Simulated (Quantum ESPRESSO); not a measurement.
**A series of single points on HfO$_{2}$**

System: HfO$_{2}$ (P4₂/nmc, 6 atoms in the cell).
Method: Kohn-Sham DFT of a periodic cell, PBEsol, GBRV 1.5 PBEsol, no spin polarisation (Quantum ESPRESSO 7.5).

The 7 runs differ only in the geometry, by an even scaling of the cell at fixed fractional positions. The structure derives from a Materials Project entry.

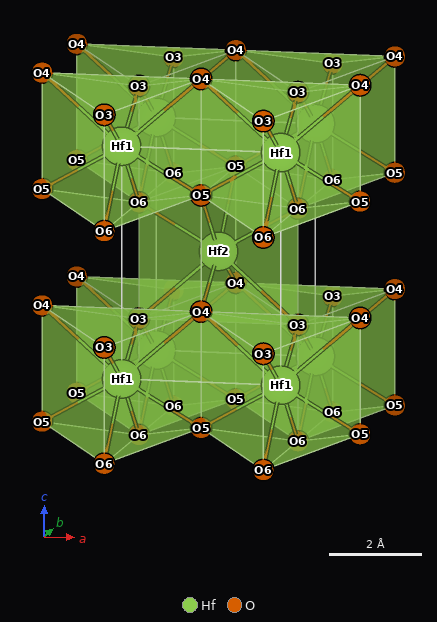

Figure 1. The structure of run 4 (polyhedral view of the cell of the calculation, seen slightly off an axis; polyhedra are completed across the faces of the cell; atoms are numbered from 1 in the order of the input). An atom can appear more than once, as a periodic image.

### Input of run 4
```
&CONTROL
  calculation = 'scf'
  prefix = 'pwscf'
  outdir = './tmp'
  pseudo_dir = './pseudo'
  tstress = .true.
  disk_io = 'nowf'
/
&SYSTEM
  ibrav = 0
  nat = 6
  ntyp = 2
  ecutwfc = 45
  ecutrho = 360
  nbnd = 33
  occupations = 'smearing'
  smearing = 'fd'
  degauss = 0.00367493
/
&ELECTRONS
  conv_thr = 1.2d-09
  electron_maxstep = 120
  mixing_beta = 0.5
/
ATOMIC_SPECIES
Hf   178.4900 hf_pbesol_v1.uspp.F.UPF
O     15.9990 o_pbesol_v1.2.uspp.F.UPF
CELL_PARAMETERS angstrom
   3.5580193300    0.0000000000    0.0000000000
   0.0000000000    3.5580193300    0.0000000000
   0.0000000000    0.0000000000    5.1718612100
ATOMIC_POSITIONS crystal
Hf     0.0000000000    0.0000000000    0.0000000000
Hf     0.5000000000    0.5000000000    0.5000000000
O      0.0000000000    0.5000000000    0.1972078800
O      0.5000000000    0.0000000000    0.3027921200
O      0.5000000000    0.0000000000    0.8027921200
O      0.0000000000    0.5000000000    0.6972078800
K_POINTS automatic
8 8 5 0 0 0
```

Command:
```bash
OMP_NUM_THREADS=1 mpirun -n 2 pw.x -nk 2 -in pw.in > pw.out
```

Lattice vectors (Å) and fractional positions of run 4:
```
   3.558019    0.000000    0.000000
   0.000000    3.558019    0.000000
   0.000000    0.000000    5.171861
Hf  0.000000  0.000000  0.000000
Hf  0.500000  0.500000  0.500000
O   0.000000  0.500000  0.197208
O   0.500000  0.000000  0.302792
O   0.500000  0.000000  0.802792
O   0.000000  0.500000  0.697208
```

Run 3 differs from it as follows:
```diff
-   3.5580193300    0.0000000000    0.0000000000
-   0.0000000000    3.5580193300    0.0000000000
-   0.0000000000    0.0000000000    5.1718612100
+   3.5341392861    0.0000000000    0.0000000000
+   0.0000000000    3.5341392861    0.0000000000
+   0.0000000000    0.0000000000    5.1371496862
```

### Results, with one run withheld

```csv
run,volume per atom (Å³),"free energy per atom, from the lowest run given (meV)",pressure (GPa),gap on the mesh (eV)
1,10.257,36.96,18.45,4.89
2,10.476,16.09,11.65,4.82
3,10.694,?,?,?
4,10.912,0.00,0.01,4.69
5,11.130,3.04,−4.95,4.61
6,11.349,12.50,−9.42,4.53
7,11.567,27.77,−13.44,4.46
```

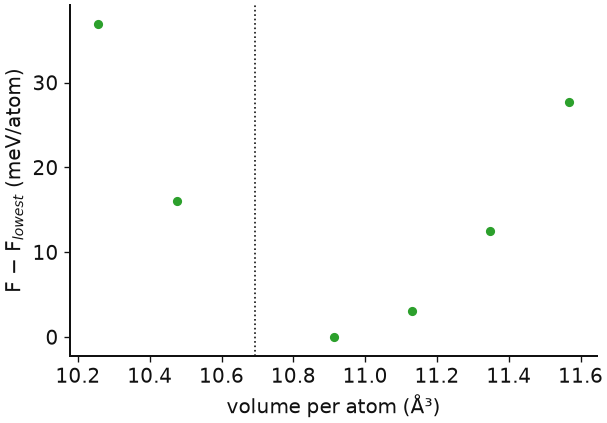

Figure 2. Free energy per atom of the runs given; the dotted line marks run 3.

Estimate the energy of run 3 from the others.

A cubic polynomial in V^(−2/3) (the Birch–Murnaghan form), fitted to the 6 runs given, misses them by at most 0.02 meV per atom. With x = V^(−2/3) − 0.20302 Å⁻², it reads F = −0.0035484 − 83.818 x + 4.8385e+05 x² + 2.2056e+05 x³ (meV per atom). At run 3 it gives 4.10 meV per atom, and the run itself gives 4.07. The slope of the fit gives a pressure −dF/dV of 5.81 GPa there, and the run prints 5.52 GPa. The two needn't agree exactly: the fit is approximate, and the printed stress is taken on a finite basis. The fit has its minimum at 10.925 Å³ per atom, where V d²F/dV² gives 260 GPa. Cell shape and fractional positions are held, so this is the stiffness under even scaling; the relaxed bulk modulus wasn't computed. The gap on the mesh goes, without turning, from 4.89 eV in run 1 to 4.46 eV in run 7; run 3 has 4.76 eV. These are gaps of this functional on this mesh, which can miss the band edges; they aren't the measured gap.

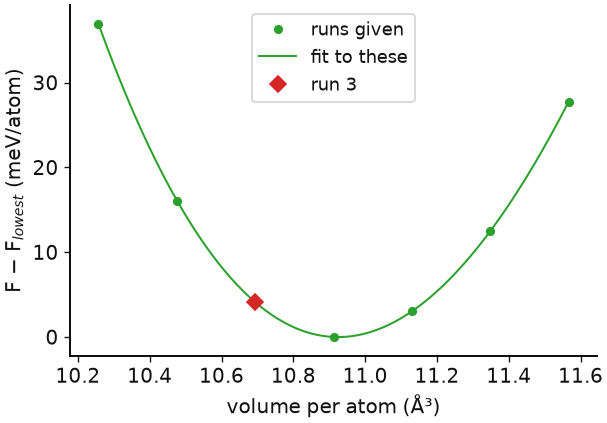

Figure 3. The fit and the withheld run.

### Some lines of the output (run 3)
```
[...]
     number of k points=    45  Fermi-Dirac smearing, width (Ry)=  0.0037
     total energy              =    -446.64614974 Ry
     total energy              =    -446.92022732 Ry
     total energy              =    -446.96513313 Ry
     total energy              =    -446.97083522 Ry
     total energy              =    -446.97094783 Ry
     total energy              =    -446.97097869 Ry
     total energy              =    -446.97097968 Ry
     total energy              =    -446.97097974 Ry
     the Fermi energy is    14.5176 ev
!    total energy              =    -446.97097974 Ry
     The total energy is F=E-TS. E is the sum of the following terms:
     Computing stress (Cartesian axis) and pressure
          total   stress  (Ry/bohr**3)                   (kbar)     P=       55.24
```

Notes on the run: negative rho. Spin–orbit coupling is left out, which matters for Hf.

Time and hardware: 7 timed runs behind this (PBEsol single point; inputs of 6 atoms) took 20 to 24 s of wall time each (median 22 s), on 2 MPI ranks of Intel Xeon 6975P-C (Granite Rapids). The hosts were shared, so the times are rough.
